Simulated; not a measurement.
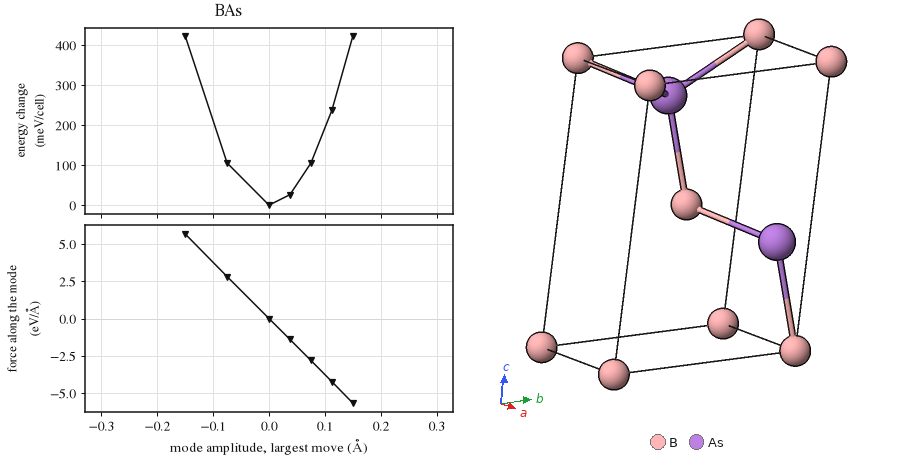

The figure shows the energy change and force along the mode against mode amplitude for BAs, space group F-43m (No. 216). The cell is drawn beside the plot.

Starting cell:
```xyz
4
Lattice="0.0000 -2.4044 -2.4044 -2.4044 0.0000 -2.4044 2.4044 2.4044 -4.8088" Properties=species:S:1:pos:R:3 pbc="T T T"
B     0.0000    0.0000    0.0000
B     0.0000    0.0000   -4.8088
As    1.2022    1.2022   -6.0110
As   -1.2022   -1.2022   -6.0110
```

Displacement pattern for amplitude 1 (x, y, z for each atom, in the order of the cell):
| atom | x | y | z |
| --- | --- | --- | --- |
| B1 | 0.82 | −0.41 | 0.41 |
| B2 | −0.82 | 0.41 | −0.41 |
| As3 | −0.10 | 0.05 | −0.05 |
| As4 | 0.10 | −0.05 | 0.05 |

Method: a normal mode of the cell frozen into a crystal at growing amplitude, by plane-wave density functional theory with PAW datasets, free energies less that of the undisturbed cell; scalar-relativistic. Level: PBE, no spin polarisation.

```tsv
setting	value
wave cutoff	420 eV
k mesh	12×12×10
occupations	Gaussian
smearing width	0.05 eV
k shift	(0, 0, 0) (mesh steps)
start	relaxed
```

The points at mode amplitude −0.225, −0.075, 0.15 and 0.3 follow from computed ones by symmetry.

The points at mode amplitude −0.3000 Å, −0.2250 Å, 0.1875 Å, 0.2250 Å, 0.2625 Å and 0.3000 Å are left out of the plot. What values does the calculation give there?

| mode amplitude, largest move (Å) | energy change (meV/cell) | force along the mode (eV/Å) |
| --- | --- | --- |
| −0.3000 | 1716.2 | 11.6 |
| −0.2250 | 958.1 | 8.6 |
| 0.1875 | 662.8 | −7.1 |
| 0.2250 | 958.1 | −8.6 |
| 0.2625 | 1309.6 | −10.1 |
| 0.3000 | 1716.2 | −11.6 |

Limits of the calculation: gap closes along the scan on a mesh chosen for the insulator.

Cost: 9 of the runs behind this (PBE single point; inputs of 4 atoms) needed 11 to 22 s of wall time each (median 18 s), on 2 threads of Intel Xeon 6975P-C (Granite Rapids). Launch command: `dft run input.yaml --threads 2 --pin off --max-ram 5120MiB --backend cpu --events-out ev --progress --plain --runs-dir out`. The hosts were shared, so the times are rough. The program was a development build.
